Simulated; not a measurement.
SbAs

```
Sb As
1.0
    -2.04618    3.54408    0.00000
     4.09235    0.00000    0.00000
     0.00000    0.00000  -11.22362
Sb As
3 3
Cartesian
  2.0462 1.1813 -10.0538
  0.0000 2.3627 -6.3125
  0.0000 0.0000 -2.5713
  0.0000 0.0000 -8.6523
  2.0462 1.1813 -4.9111
  0.0000 2.3627 -1.1698
```

Space group R3m; a structure from a database of computed crystals, not necessarily the ambient phase.

All numbers below come from an electronic-structure code, Kohn-Sham DFT of a periodic cell, revPBE, spin-orbit coupling, built-in PAW.

The density is the valence pseudo-density of a PAW calculation; it isn't the true density close to the nuclei.

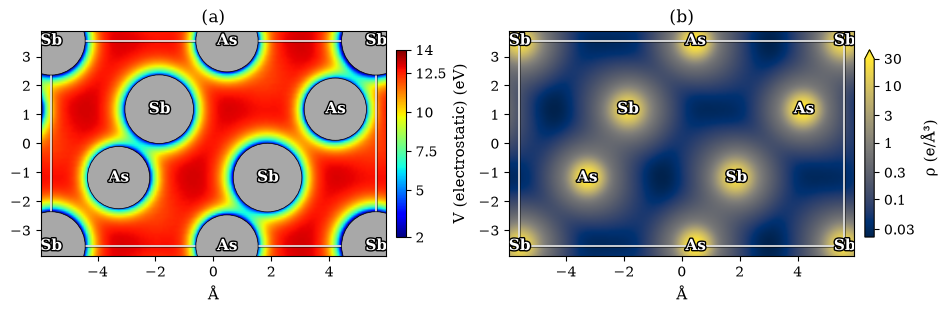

Figure 1. (a) electrostatic potential (local pseudopotential plus Hartree) felt by an electron; (b) valence pseudo-density on the (110) plane of the conventional cell. Grey discs cover the atomic cores in the potential map.

> Read the bonding off the picture.

The section cuts through Sb and As sites. Sb–As (2.75 Å): ρ at the midpoint is about 0.39 e/Å³. Between the atoms the lowest density in this plane is 0.02 e/Å³. Outside the cores the potential energy rises away from the atoms and is highest about 2.5 Å from the nearest atoms; its zero is arbitrary.

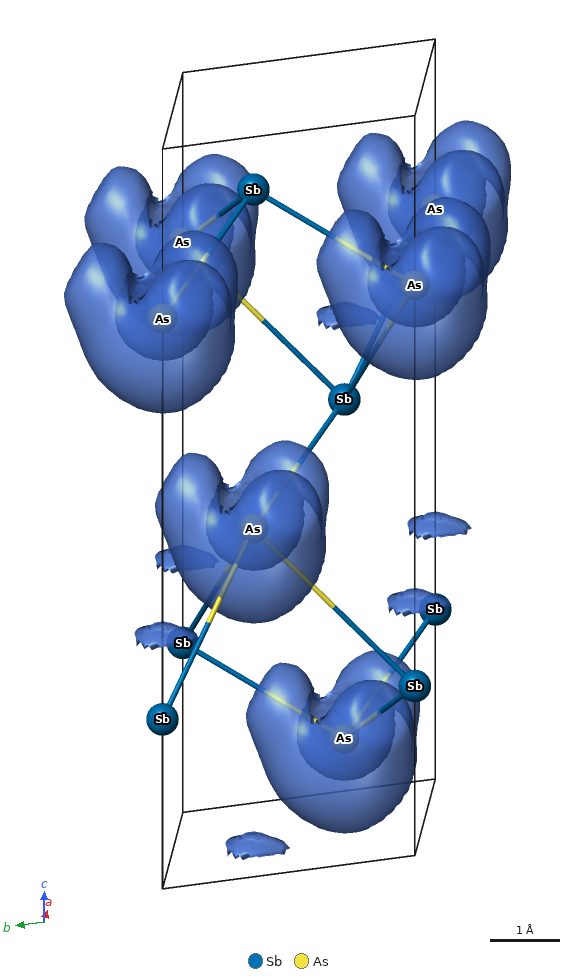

Figure 2. Isosurface of the electron localisation function at 0.6 (blue), seen at an oblique angle. Core shells and regions of very low density are left out. Sticks mark near contacts.

> Where are the electrons localised?

At this value the surface marks out three regions on As in which the atom's valence shell and bonds are merged and three lobes on Sb, pointing away from the bonds (lone pairs), counted in one cell of 6 atoms. Regions shared between cells count once. Along the contacts the grid gives the following. Sb–As (2.75 Å): the ELF peaks at about 0.70 between the atoms.

> Does the calculation make it a metal, or give it a gap?

It has no gap at the Fermi level at this level of theory.

Cost: the revPBE single point with spin-orbit coupling behind this (2 atoms in its input) took 12 s on 2 threads of Arm Neoverse V1, with a peak memory of 0.56 GiB. The command was `dft run input.yaml --threads 2 --pin off --max-ram 5632MiB --backend cpu --events-out ev --progress --plain --runs-dir out`. The host was shared, and the program was a development build.
